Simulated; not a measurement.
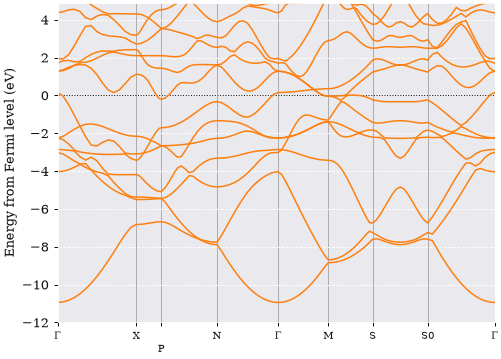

Band structure. Energies are counted from the Fermi level. The path runs straight from each named point to the next.

> Which Bravais lattice do the labels of the path belong to?

A body-centred tetragonal lattice: the path Γ–X–P–N–Γ–M–S–S0–Γ runs through the special points of its Brillouin zone.

System: TaAl₃, space group I4/mmm, 4 atoms in the cell.

```cif
data_structure
_symmetry_space_group_name_H-M 'P 1'
_symmetry_Int_Tables_number 1
_cell_length_a 5.0607
_cell_length_b 5.0607
_cell_length_c 5.0607
_cell_angle_alpha 135.393
_cell_angle_beta 135.393
_cell_angle_gamma 64.920
_cell_volume 63.00
loop_
_atom_site_label
_atom_site_type_symbol
_atom_site_fract_x
_atom_site_fract_y
_atom_site_fract_z
_atom_site_occupancy
Ta1 Ta 0.50000 0.50000 0.00000 1
Al1 Al 0.00000 0.00000 0.00000 1
Al2 Al 0.75000 0.25000 0.50000 1
Al3 Al 0.25000 0.75000 0.50000 1
```

DFT, PBE, all-electron LAPW, scalar-relativistic, no spin polarisation, 15×15×15 k mesh, Fermi-Dirac smearing of 0.05 eV.

> Metal, semiconductor or insulator?

A metal: 2 bands cross the Fermi level along this path.

> Which levels at P lie nearest to the Fermi level?

At P the nearest levels lie 0.20 eV below and 1.44 eV above the Fermi level.

Spin-orbit coupling is left out, which matters for Ta.

Run time: the run behind this (4 atoms in its input) took 2.7 min on one thread of Arm Neoverse V2, with a peak memory of 1.4 GiB. Command: `dft run input.yaml --threads 1 --pin off --max-ram 4096MiB --backend cpu --events-out ev --progress --plain --runs-dir out`. The host was shared, so the time is rough. The program was a development build.
